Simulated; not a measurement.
```xyz
20
Lattice="-5.5752 0.0000 0.0000 -2.7876 -4.8283 0.0000 -2.7876 -1.6094 9.8381" Properties=species:S:1:pos:R:3 pbc="T T T"
Tb   -2.7890   -1.6056    4.5346
In   -8.3642   -4.8244    9.4631
In   -2.7892   -1.6057    7.7793
In   -5.5769   -3.2146    2.7484
In   -2.7890   -1.6054    0.3370
In   -8.3638   -4.8243    5.3142
In   -5.5769   -3.2147    7.0447
In   -8.3642   -4.8242    2.0808
O    -4.7427   -1.7812    1.2176
O    -4.7488   -4.9933    6.1626
O    -4.7520   -4.6539    1.2176
O    -7.5308   -3.0424    6.1627
O    -7.2351   -3.2093    1.2176
O    -4.4503   -1.6088    6.1629
O    -6.3267   -1.4294    3.6793
O    -6.4042   -4.6439    8.6037
O    -6.7471   -4.7567    3.6793
O    -3.9254   -3.2175    8.6037
O    -3.6557   -3.4571    3.6787
O    -6.4003   -1.7837    8.6038
```

The SCF solution may not be the lowest one; Hubbard U of 6 eV on Tb f only; spin-polarised.

Method: DFT PBE+U, scalar-relativistic, plane waves, PAW.

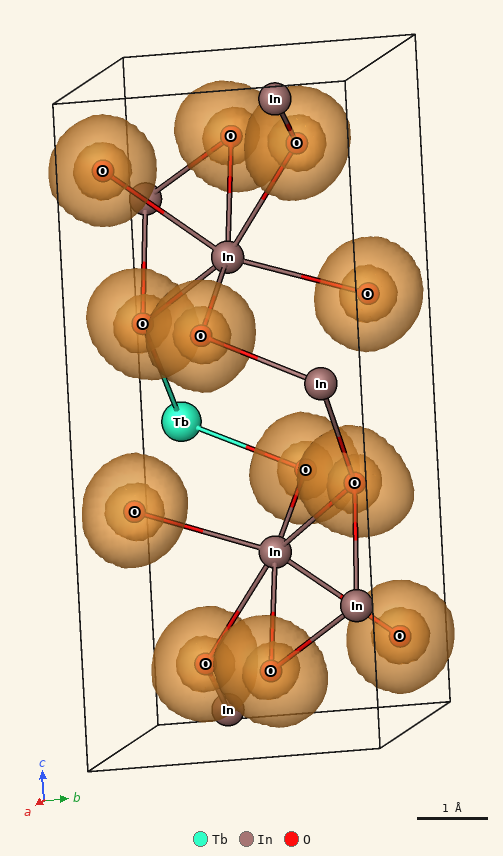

TbIn$_{7}$O$_{12}$ (cell charge +1, with a compensating background) (cell with a defect). Isosurface of the ELF at 0.75 (orange), seen slightly off an axis. Only the valence region is drawn (cores and ρ < 0.01 e/Å³ removed). Sticks mark near contacts.

Core electrons are frozen (PAW), and the valence fields are smoothed inside the atomic spheres.

What do the ELF domains correspond to?

Answer. At this value the surface marks out twelve regions wrapped around O (the valence shell of each), counted in one cell of 20 atoms. Regions shared between cells count once. Profiles from the grid: In–O (2.14 Å): the ELF peaks at about 0.80 in the valence shell of O, 0.6 Å from its nucleus, and is about 0.15 at the midpoint (no localised pair shows between them). Tb–O (2.22 Å): the ELF peaks at about 0.85 in the valence shell of O, 0.6 Å from its nucleus, and drops to about 0.20 between the two atoms: no localised pair shows between them.

Which magnetic arrangement did the calculation end in?

Answer. A single local moment; site moments Tb: +6.0 μB in one cell of 20 atoms, with smaller moments on O (up to +0.09 μB).

Time and hardware: a run of the PBE+U relaxation behind this (20 atoms in its input) took 8.4 min of wall time on 8 threads of Arm Neoverse V1, with a peak memory of 2.9 GiB. Command: `dft run input.yaml --threads 8 --pin off --max-ram 14336MiB --backend cpu --events-out ev --progress --plain --runs-dir out`. The host was shared, so the time is rough. The program was a development build.
